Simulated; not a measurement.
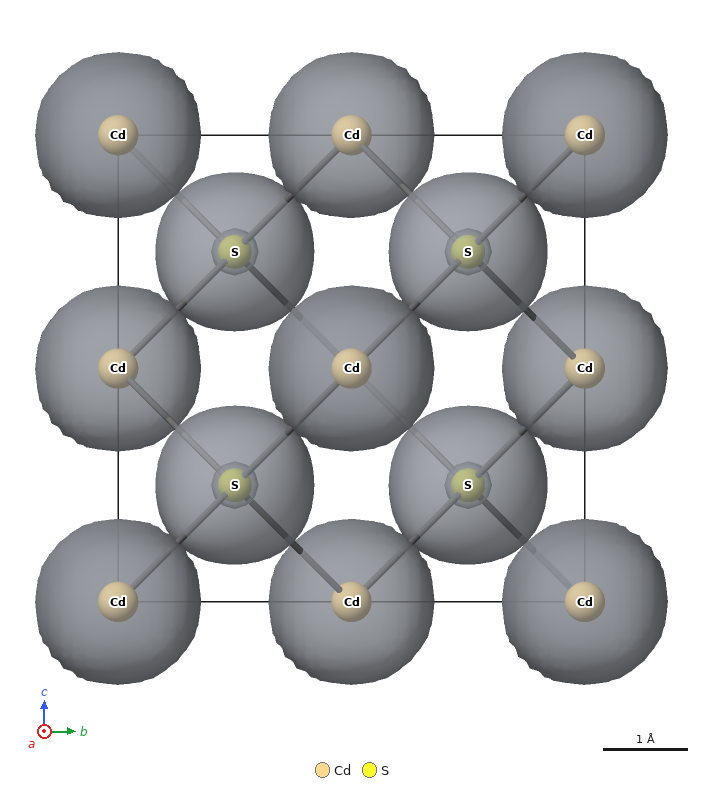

CdS. Isosurface of the valence electron density at 0.6 e/Å³ (grey), seen along the a axis. Sticks mark near contacts.

Space group F-43m; computed pressure about 10 GPa in this cell.

These are results of DFT, PBEsol, PAW with the program's default frozen-core files, scalar-relativistic; relaxation of cell and atoms, not measurements.

The density is the valence pseudo-density of a PAW calculation; it isn't the true density close to the nuclei.

Question: Which contacts does the surface bridge?

Answer: At this value the density breaks into separate islands; it holds about 75 % of the electrons treated as valence (semicore included). It bridges none of the near contacts. It is pinched off along the shortest Cd–S (2.42 Å) contacts. On the grid the lowest density along these lines, outside the cores, is 0.51 e/Å³ (Cd–S, 2.42 Å).

Run time: the PBEsol relaxation behind this (2 atoms in its input) took 9.4 s of wall time on one thread of Intel Xeon 6975P-C (Granite Rapids), with a peak memory of 0.37 GiB. The host was shared with other jobs. The program was a development build.
